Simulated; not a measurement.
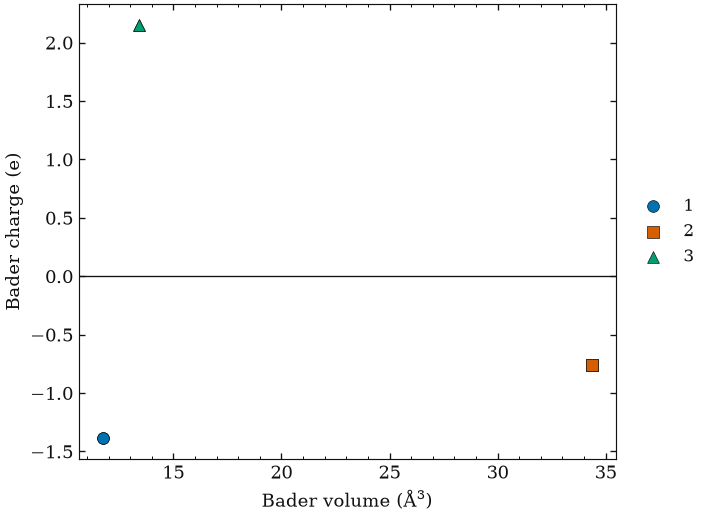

Bader charges of the atoms (positive: electrons lost), against the volumes of their basins.

The material is YbBrO, space group P4/nmm (No. 129), 6 atoms in the cell.

Method: DFT with r2SCAN, PAW plane waves, Ueff = 5.67 eV on Yb f, spin-polarised, 5×5×2 k mesh, Fermi-Dirac smearing of 0.1 eV.

> Which number is which element?

1 is O; 2 is Br; 3 is Yb. The Bader charges are Yb +2.15 e, Br −0.76 e and O −1.39 e.

Spin-orbit coupling is left out, which matters for Yb.

Cost: the run behind this (6 atoms in its input) needed 52 s on one thread (processor not recorded). The program was a development build.
